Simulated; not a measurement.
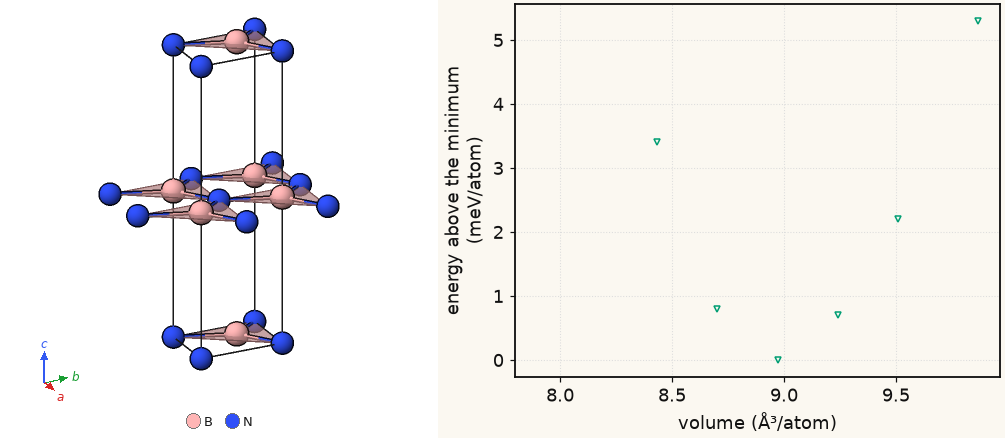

The figure shows the energy above the minimum against volume for BN, space group P-6m2 (No. 187). The conventional cell is drawn beside the plot.

Cell as given: a = 2.506 Å, b = 2.506 Å, c = 6.597 Å, α = 90.00°, β = 90.00°, γ = 120.00°; 4 atoms.

Calculation: third-order Birch-Murnaghan fit to density functional energies at scaled volumes of the given relaxed cell, shape and atoms relaxed at each volume (as far as symmetry leaves them free); energies count from the fitted minimum; plane waves with PAW datasets, Γ-centred k mesh. Level: PBE with D3(BJ), no spin polarisation.

wave cutoff 420 eV; k mesh 12×12×4; occupations Gaussian; smearing width 0.02 eV.

The points at volume 7.895 Å³/atom and 8.164 Å³/atom are left out of the plot. What values does the calculation give there?

```json
{"volume (Å³/atom)": "7.895", "energy above the minimum (meV/atom)": "17.9"}
{"volume (Å³/atom)": "8.164", "energy above the minimum (meV/atom)": "8.8"}
```

Caveats: pressure derivative unusual.

Wall time of the runs with 4 atoms in the input, where recorded: PBE+D3(BJ) fixed-volume relaxation (7 runs), 16 to 19 s each; PBE+D3(BJ) cell relaxation, 18 s. They ran on one thread of Arm Neoverse V1. This isn't a like-for-like benchmark. The hosts were shared, and the program was a development build.
